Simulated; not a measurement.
TlBiTe2: single-point calculation (part 1 of 2)

- system: TlBiTe2 (R-3m, 4 atoms in the cell)
- method: DFT, PBEsol, all-electron LAPW, Dirac equation with spin-orbit coupling; levels and slopes on a fine mesh, independent-particle optical spectra

The structure derives from an entry of the Crystallography Open Database. It belongs to a series of runs on one base structure; here: spin-orbit coupling on. Figures and captions count atoms from 1; the log counts them from 0 in places.

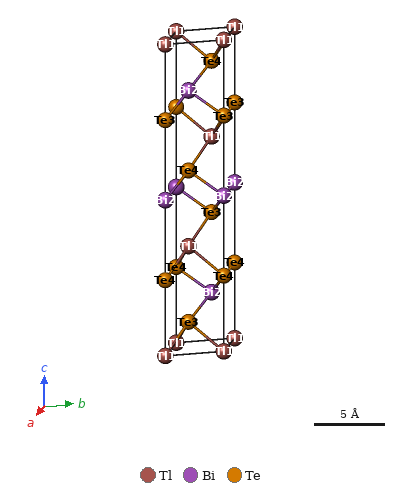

Figure 1. The structure as given in the input (ball-and-stick view of the cell 3 times as large as that of the calculation, set on its symmetry axes, seen slightly off an axis; atoms are numbered from 1 in the order of the input). An atom can appear more than once, as a periodic image.

**Input**
```yaml
crystal:
  lattice:
    - [2.25019128565, 1.2991485445, 7.69518581665]
    - [-2.25019128565, 1.2991485445, 7.69518581665]
    - [0.0, -2.598297089, 7.69518581665]
  atoms:
    - { symbol: Tl, position: [0.0, 0.0, 0.0] }
    - { symbol: Bi, position: [0.5, 0.5, 0.5] }
    - { symbol: Te, position: [0.756982168781, 0.756982168781, 0.756982168781] }
    - { symbol: Te, position: [0.243017831219, 0.243017831219, 0.243017831219] }
kpoints:
  mp_grid: { grid: [8, 8, 8] }
scf:
  occupations: { method: fermi_dirac, width: 0.01 }
hamiltonian:
  xc: pbesol
  pseudopotentials: { kind: all_electron, lapw: { basis_error: 0.001 } }
magnetization:
  noncollinear: true
  spin_orbit: true
output:
  forces: true
  stress: true
  eigenvalues: true
  eigenstates:
    nscf_kmesh: { grid: [8, 8, 8] }
    de_dk: true
    e_range: [-9, 10.21168302548]
  optics:
    e_range: [0, 20]
    de: 0.2
    sigma: 0.25
    bands: { spectra_wanted_up_to: 20 }
    nscf_kmesh: { grid: [8, 8, 8] }
checkpoint:
  write: ck
  write_wavefunctions: false
```

Launch command:
```bash
dft run input.yaml --threads 2 --pin off --max-ram 6144MiB --backend cpu --events-out ev --progress --plain --runs-dir out
```

**The program's output**
```
LAPW: plane waves up to 7.097 Å⁻¹, error target 1.0e-3 eV per atom; Dirac's equation on spinors; Te in spheres of 1.540 Å, 24 of its electrons in bands; Tl in spheres of 1.611 Å, 35 of its electrons in bands; Bi in spheres of 1.600 Å, 37 of its electrons in bands (how accurate: hamiltonian.pseudopotentials.lapw.basis_error, Limitations)
Engine: dft, aarch64-unknown-linux-gnu
Pseudopotentials: kind: all_electron
Pseudopotential: Tl, LAPW, valence charge 35, lapw/all_electron/dirac/gaussian/Tl, Dirac's equation, gaussian nucleus
Pseudopotential: Bi, LAPW, valence charge 37, lapw/all_electron/dirac/gaussian/Bi, Dirac's equation, gaussian nucleus
Pseudopotential: Te, LAPW, valence charge 24, lapw/all_electron/dirac/gaussian/Te, Dirac's equation, gaussian nucleus
Functional definition: PBEsol
  exchange = pbesol_x
  correlation = pbesol_c
non-collinear run that drives no moment, with spin-orbit: no starting moment large enough to seed its density (crystal.atoms[].spin), no starting occupations that ask for one, no magnetisation constraint and no magnetic field, so the semilocal B_xc is pinned to zero
Crystal: 4 atoms, lattice volume = 134.974 Å³
Basis set: ecut = 191.89390357127752 eV, 803 PW (Γ), FFT grids on a1−a3, a2−a3, a3, exchange–correlation at level 2
Bands: 144, of which v1, the nominal top of the filled ones, is band 120 counted from 1 (119 counted from 0)
Symmetry: 12 space group operations + 12 with time reversal
Magnetic group: BNS 166.98 (UNI 1328), of the structure as read, at distance tolerance 5.1e-5 Å
k-points: 65 of 512
Non-local potential: Tl, projectors of the file, none
Non-local potential: Bi, projectors of the file, none
Non-local potential: Te, projectors of the file, none
Initial density: superposition of atomic densities (chi_scale 0.1, normalization cell, long waves kept (reshape's long-wave potential 0.43 eV rms))
Initial wavefunctions: plane waves of lowest kinetic energy (no species holds an atomic orbital)
Functional: x = pbesol(κ = 0.804, μ = 0.12345679012345678), c = pbesol(β = 0.046)
iter 1 solved again at ethr=4.78e-4 eV; its pass at ethr=1.00e-1 eV (dr2=5.74e-1 eV) is discarded
SCF iter   1: F=—  HF=-1508468.005281 eV  |F-HF|=—  |Δ(HF+E_count)|=         —  Δρ=1.28e-2  dr2=5.74e-1  dr2_m=0.00e0 (ungated)  ethr=4.78e-4  |M|=0.00e0 ∫|m|=0.00e0 μB  β_m=0.30  ⟨swp⟩=2.8  Hψ=57570  notcnv=0
preconditioner: auto → Resta (q_TF=auto, 2.675 Å⁻¹)  ε∞=3.0  [insulator: Δε(μ)=0.090 eV  Ē_g=12.278 eV  σ=0.010 eV  W_gap=0.54  n_scr=36 (ndim 8)  ℏωp=17.5 eV  f_vac=0.128  D(μ)=0.67/eV (n_scr^D=2)  ε∞_Penn≈3.0]
spin=Noncollinear: Resta preconditioning applied to the charge; magnetization (m_x, m_y, m_z) channels mix plain (no charge-response kernel on spin).
SCF iter   2: F=—  HF=-1508467.885521 eV  |F-HF|=—  |Δ(HF+E_count)|=   1.20e-1  Δρ=8.17e-3  dr2=1.97e-1  dr2_m=0.00e0 (ungated)  ethr=4.78e-4  |M|=0.00e0 ∫|m|=0.00e0 μB  β_m=0.44  ⟨swp⟩=2.0  Hψ=28927  notcnv=0
preconditioner: auto → Kerker (q_TF=auto, 2.675 Å⁻¹)  [metal: Δε(μ)=0.083 eV  Ē_g=12.305 eV  σ=0.010 eV  W_gap=0.50  n_scr=36 (ndim 8)  ℏωp=17.5 eV  f_vac=0.130  D(μ)=0.59/eV (n_scr^D=2)]
spin=Noncollinear: Kerker preconditioning applied to the charge; magnetization (m_x, m_y, m_z) channels mix plain (no charge-response kernel on spin).
SCF iter   3: F=—  HF=-1508467.848157 eV  |F-HF|=—  |Δ(HF+E_count)|=   3.74e-2  Δρ=3.83e-3  dr2=4.26e-2  dr2_m=0.00e0 (ungated)  ethr=1.64e-4  |M|=0.00e0 ∫|m|=0.00e0 μB  β_m=0.64  ⟨swp⟩=2.0  Hψ=28924  notcnv=0
SCF iter   4: F=—  HF=-1508467.846868 eV  |F-HF|=—  |Δ(HF+E_count)|=   1.29e-3  Δρ=1.14e-3  dr2=8.45e-3  dr2_m=0.00e0 (ungated)  ethr=3.55e-5  |M|=0.00e0 ∫|m|=0.00e0 μB  β_m=0.67  ⟨swp⟩=2.0  Hψ=28791  notcnv=0
SCF iter   5: F=—  HF=-1508467.846175 eV  |F-HF|=—  |Δ(HF+E_count)|=   6.93e-4  Δρ=5.16e-4  dr2=2.20e-3  dr2_m=0.00e0 (ungated)  ethr=7.04e-6  |M|=0.00e0 ∫|m|=0.00e0 μB  β_m=0.78  ⟨swp⟩=2.0  Hψ=28346  notcnv=0
SCF iter   6: F=—  HF=-1508467.846041 eV  |F-HF|=—  |Δ(HF+E_count)|=   1.34e-4  Δρ=2.51e-4  dr2=3.21e-4  dr2_m=0.00e0 (ungated)  ethr=1.83e-6  |M|=0.00e0 ∫|m|=0.00e0 μB  β_m=0.78  ⟨swp⟩=2.0  Hψ=28046  notcnv=0
SCF iter   7: F=—  HF=-1508467.846029 eV  |F-HF|=—  |Δ(HF+E_count)|=   1.19e-5  Δρ=1.34e-4  dr2=1.64e-4  dr2_m=0.00e0 (ungated)  ethr=2.68e-7  |M|=0.00e0 ∫|m|=0.00e0 μB  β_m=0.72  ⟨swp⟩=2.0  Hψ=27377  notcnv=0
SCF iter   8: F=—  HF=-1508467.846002 eV  |F-HF|=—  |Δ(HF+E_count)|=   2.72e-5  Δρ=6.64e-5  dr2=3.29e-5  dr2_m=0.00e0 (ungated)  ethr=1.37e-7  |M|=0.00e0 ∫|m|=0.00e0 μB  β_m=0.75  ⟨swp⟩=2.0  Hψ=27377  notcnv=0
SCF iter   9: F=—  HF=-1508467.846000 eV  |F-HF|=—  |Δ(HF+E_count)|=   1.24e-6  Δρ=3.84e-5  dr2=4.29e-6  dr2_m=0.00e0 (ungated)  ethr=2.74e-8  |M|=0.00e0 ∫|m|=0.00e0 μB  β_m=0.73  ⟨swp⟩=2.4  Hψ=27424  notcnv=0
SCF iter  10: F=—  HF=-1508467.846001 eV  |F-HF|=—  |Δ(HF+E_count)|=   6.45e-7  Δρ=2.46e-5  dr2=1.54e-6  dr2_m=0.00e0 (ungated)  ethr=3.58e-9  |M|=0.00e0 ∫|m|=0.00e0 μB  β_m=0.87  ⟨swp⟩=2.0  Hψ=27369  notcnv=0
SCF iter  11: F=—  HF=-1508467.846001 eV  |F-HF|=—  |Δ(HF+E_count)|=   5.12e-7  Δρ=1.06e-5  dr2=3.53e-7  dr2_m=0.00e0 (ungated)  ethr=1.28e-9  |M|=0.00e0 ∫|m|=0.00e0 μB  β_m=0.85  ⟨swp⟩=3.0  Hψ=27652  notcnv=0
SCF iter  12: F=—  HF=-1508467.846002 eV  |F-HF|=—  |Δ(HF+E_count)|=   1.22e-7  Δρ=4.81e-6  dr2=9.32e-8  dr2_m=0.00e0 (ungated)  ethr=2.94e-10  |M|=0.00e0 ∫|m|=0.00e0 μB  β_m=0.92  ⟨swp⟩=3.0  Hψ=28193  notcnv=0
SCF iter  13: F=—  HF=-1508467.846002 eV  |F-HF|=—  |Δ(HF+E_count)|=   9.78e-9  Δρ=2.46e-6  dr2=2.23e-8  dr2_m=0.00e0 (ungated)  ethr=7.76e-11  |M|=0.00e0 ∫|m|=0.00e0 μB  β_m=0.93  ⟨swp⟩=2.3  Hψ=27416  notcnv=0
SCF iter  14: F=—  HF=-1508467.846002 eV  |F-HF|=—  |Δ(HF+E_count)|=   7.92e-9  Δρ=1.02e-6  dr2=4.07e-9  dr2_m=0.00e0 (ungated)  ethr=1.86e-11  |M|=0.00e0 ∫|m|=0.00e0 μB  β_m=0.78  ⟨swp⟩=2.2  Hψ=27388  notcnv=0
iter 15 solved again at ethr=1.00e-12 eV; its pass at ethr=3.39e-12 eV (dr2=2.30e-10 eV) is discarded
SCF iter  15: F=—  HF=-1508467.846002 eV  |F-HF|=—  |Δ(HF+E_count)|=   9.31e-9  Δρ=5.29e-7  dr2=2.30e-10  dr2_m=0.00e0 (ungated)  ethr=9.64e-12 (applied; sched 1.00e-12)  |M|=0.00e0 ∫|m|=0.00e0 μB  β_m=0.87  ⟨swp⟩=2.0  Hψ=46418  notcnv=0
SCF iter  16: F=—  HF=-1508467.846002 eV  |F-HF|=—  |Δ(HF+E_count)|=   1.40e-9  Δρ=2.40e-7  dr2=9.39e-11  dr2_m=0.00e0 (ungated)  ethr=1.38e-11 (applied; sched 1.00e-12)  |M|=0.00e0 ∫|m|=0.00e0 μB  β_m=0.93  ⟨swp⟩=2.0  Hψ=27369  notcnv=0
SCF iter  17: F=—  HF=-1508467.846002 eV  |F-HF|=—  |Δ(HF+E_count)|=   1.40e-9  Δρ=8.64e-8  dr2=1.32e-11  dr2_m=0.00e0 (ungated)  ethr=1.38e-11 (applied; sched 1.00e-12)  |M|=0.00e0 ∫|m|=0.00e0 μB  β_m=0.87  ⟨swp⟩=2.0  Hψ=27369  notcnv=0
SCF iter  18: F=-1508467.846002 eV  HF=-1508467.846002 eV  |F-HF|=4.66e-10  |Δ(HF+E_count)|=   3.03e-9  Δρ=3.31e-8  dr2=5.64e-12  dr2_m=0.00e0 (ungated)  ethr=1.38e-11 (applied; sched 1.00e-12)  |M|=0.00e0 ∫|m|=0.00e0 μB  ⟨swp⟩=2.0  Hψ=27369  notcnv=0
SCF 1 converged in 18 iterations: F = -1508467.846002 eV  dr2 = 5.64e-12
```

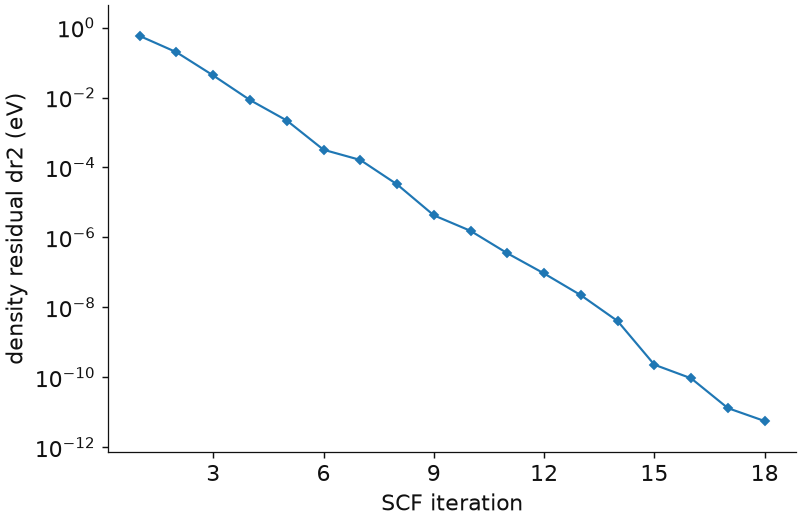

Figure 2. Convergence of the self-consistent field: density residual dr2 against the SCF iteration. The residual falls at every step.

```
NSCF: frozen V_eff on 65 k-points
the basis was enlarged: its passes take 61.8 MiB over the memory plan, 2 of 2 planned eigensolver slots
NSCF: frozen V_eff on 65 k-points
SCF converged after 18 iterations
Magnetization: |M| = 0.0000 μB,  M = (+0.0000, +0.0000, +0.0000) μB
Absolute magnetization: 0.0000 μB (∫|m|)
  site 0: m = (+0.0000, +0.0000, +0.0000) μB, |m| = 0.0000 μB  (R = 1.61 Å)
  site 1: m = (+0.0000, +0.0000, +0.0000) μB, |m| = 0.0000 μB  (R = 1.60 Å)
  site 2: m = (+0.0000, +0.0000, +0.0000) μB, |m| = 0.0000 μB  (R = 1.54 Å)
  site 3: m = (+0.0000, +0.0000, +0.0000) μB, |m| = 0.0000 μB  (R = 1.54 Å)
Free energy (F): -1508467.846002 eV
Harris-Foulkes:  -1508467.846002 eV  (|F-HF|=4.66e-10)
Internal energy: -1508467.845839 eV  (E = F + TS)
E sigma→0 (E₀):  -1508467.845920 eV
Entropy (-TS):   -0.000163 eV (-0.041 meV/atom)
Fermi energy:    11.758297 eV
--- Per-component energies (eV) ---
  E_band       = -6851.031556
  E_kinetic    = 1715214.078916
  E_xc         = -30362.281402
  E_electrostatic = -3193319.643352  (all electrons and nuclei)
  E_smearing   = -0.000163  (= −TS)
  E_closure    = 0.000000  (closes the sum)
  E_atoms      = -1508452.549733  (free atoms, spherical and without spin; not in F)
  Σ components = -1508467.846002   (vs F -1508467.846002, Δ=0.00e0)
  Basis errors (estimates in eV, not in F): energy 3.5e-4 per atom: plane waves 3.3e-4 (1.8e-4 summed), levels above the bands 0.0e0, relativity 6.8e-8, radial functions 1.8e-5, core shells 4.6e-8; eigenvalues (radial functions only) 1.1e-5; not estimated: angular momenta, meshes, grids; target (lapw.basis_error) 1.0e-3; muffin-tin radii Te 1.540 Å, Tl 1.611 Å, Bi 1.600 Å
--- Forces (eV/Å), atoms counted from 1 ---
  atom   1  Tl     0.00000000     0.00000000     0.00000000
  atom   2  Bi     0.00000000     0.00000000    -0.00000000
  atom   3  Te    -0.00000000     0.00000000    -0.20808520
  atom   4  Te     0.00000000    -0.00000000     0.20808520
  max |Σ_I F_I| component: 3.37e-29 eV/Å
--- Stress (GPa, compression-positive) ---
        0.005958      -0.000000       0.000000
        0.000000       0.005958       0.000000
        0.000000       0.000000      -0.169204
  P = ⅓ Tr σ = -0.0524 GPa (-0.524 kbar)
--- Band table (eV; the first three rows and the last of 65) ---
```

Cost: the PBEsol band structure with spin-orbit coupling behind this (4 atoms in its input) took 38 min on 2 threads of Arm Neoverse V1, with a peak memory of 2.8 GiB. The host was shared, and the program was a development build.
